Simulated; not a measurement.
System: AlCu, space group Pm-3m (No. 221).

Structure:
```yaml
crystal:
  lattice:
    - [2.95684, 0.00000, 0.00000]
    - [0.00000, 2.95684, 0.00000]
    - [0.00000, 0.00000, 2.95684]
  atoms:
    - { symbol: Al, position: [0.00000, 0.00000, 0.00000] }
    - { symbol: Cu, position: [0.50000, 0.50000, 0.50000] }
```

Displacement pattern for amplitude 1 (x, y, z for each atom, in the order of the cell):
```csv
atom,x,y,z
Al1,0.58,0.58,0.58
Cu2,-0.25,-0.25,-0.25
```

Computed with an electronic-structure code: a normal mode of the cell frozen into a crystal at growing amplitude, by plane-wave density functional theory with PAW datasets, free energies less that of the undisturbed cell; scalar-relativistic. Level: r2SCAN, no spin polarisation.

- wave cutoff: 500 eV
- k mesh: 20×20×20
- occupations: Gaussian
- smearing width: 0.15 eV
- k shift: (0, 0, 0) (mesh steps)
- start: relaxed

The points at mode amplitude −0.15, −0.05, 0.1 and 0.2 follow from computed ones by symmetry.

What does the calculation give for the energy change and force along the mode against mode amplitude? The mode amplitude takes the values −0.200, −0.150, −0.100, −0.050, 0.000, 0.025, 0.050, 0.075, 0.100, 0.125, 0.150, 0.175, 0.200 Å.

The energy rises on both sides of the starting structure, which is therefore the lowest of these points. The energy change is 212.2 meV/cell at mode amplitude −0.200 Å and 212.2 meV/cell at 0.200 Å; the lowest computed point is at mode amplitude 0.000 Å (0.0 meV/cell). The force along the mode falls from 2.31 eV/Å at mode amplitude −0.200 Å to −2.31 eV/Å at 0.200 Å, and changes sign near 0.000 Å. The harmonic force constant k (E = k x²/2 near the start) is 9.69 eV/Å².

```csv
"mode amplitude, largest move (Å)",energy change (meV/cell),force along the mode (eV/Å)
-0.200,212.2,2.31
-0.150,114.7,1.61
-0.100,49.6,1.01
-0.050,12.2,0.49
0.000,0.0,0.00
0.025,3.0,-0.24
0.050,12.2,-0.49
0.075,27.6,-0.75
0.100,49.6,-1.01
0.125,78.5,-1.30
0.150,114.7,-1.61
0.175,159.1,-1.94
0.200,212.2,-2.31
```

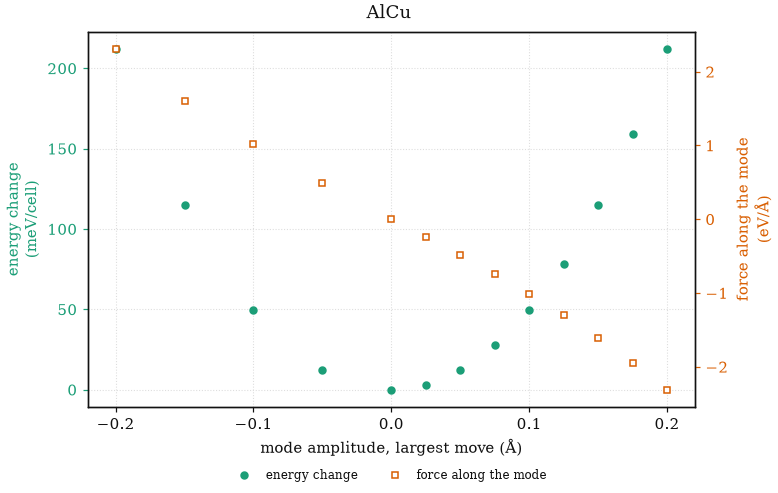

Time and hardware: 9 of the runs behind this (r2SCAN single point; inputs of 2 atoms) took 24 to 34 s of wall time each (median 34 s), on 1 to 2 threads of Arm Neoverse V1 or Intel Xeon at 2.5 GHz (Skylake/Cascade Lake). Launch command of the longest: `dft run input.yaml --threads 2 --pin off --max-ram 5120MiB --backend cpu --events-out ev --progress --plain --runs-dir out`. The hosts were shared, so the times are rough. The program was a development build.
